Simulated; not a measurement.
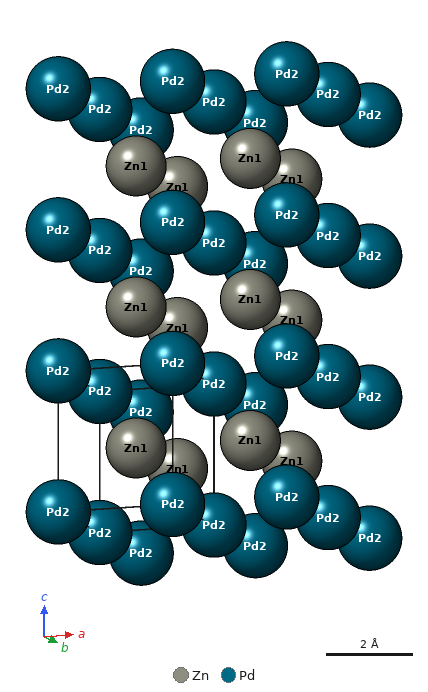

This is crystalline ZnPd (set up in P4/mmm). Style: spheres-only. Shown: the cell of the calculation, repeated 2 × 2 × 3 with one cell outlined, from a free direction.

These are results of an electronic-structure code, DFT PBEsol, scalar-relativistic, plane waves, PAW, not measurements. (plane-wave cutoff 420 eV; k-point mesh 14 × 14 × 12; occupations gaussian; smearing width 0.1 eV; no spin polarisation)

The variant: Uniaxial strain along a, −3.0 %, is applied. The b and c axes and the atoms are relaxed.

The input:
```yaml
crystal:
  lattice:
    - [2.7673799759, 0.0, 0.0]
    - [0.0, 2.8743663151, 0.0]
    - [0.0, 0.0, 3.3917221393]
  atoms:
    - { symbol: Zn, position: [0.5, 0.5, 0.5] }
    - { symbol: Pd, position: [0.0, 0.0, 0.0] }
basis:
  ecutwfc: 420
kpoints:
  mp_grid: { grid: [14, 14, 12] }
hamiltonian:
  xc: pbesol
scf:
  occupations: { method: gaussian, width: 0.1 }
output:
  forces: true
  stress: true
  eigenvalues: true
relax:
  adjacent_minimum: "off"
  f_tol: 0.008
  max_steps: 40
  cell: { stress_tol: 0.05, fix: [a, angles] }
```

What is the effect?

Answer. It costs 7.4 meV per atom. Pressure: 0.0 GPa before, 2.0 GPa after. The principal stresses (compression positive) are 6.0 GPa along a and none across it. Both are metals. The drawn cell changes as follows: a 2.853 → 2.767 Å (−3.0 %), b 2.853 → 2.854 Å (+0.1 %), c 3.366 → 3.435 Å (+2.0 %); the volume changes by −1.0 %. The atoms keep their places relative to the cell (all moves are under 0.005 Å). Some distances before and after: Zn–Zn 2.853 → 2.767 to 2.854 Å, Pd–Pd 2.853 → 2.767 to 2.854 Å. The space group (tolerance 0.01 Å) goes from P4/mmm (No. 123) to Pmmm (No. 47).

The changed structure in the same view:

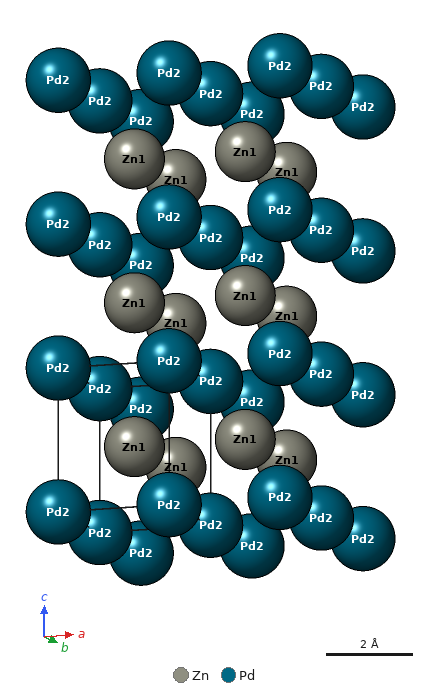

Wall-clock times with 2 atoms in the input, where recorded: PBEsol single point, 6.5 s; PBEsol cell relaxation, 66 s. They ran on one thread (processor not recorded). This isn't a like-for-like benchmark. The program was a development build.
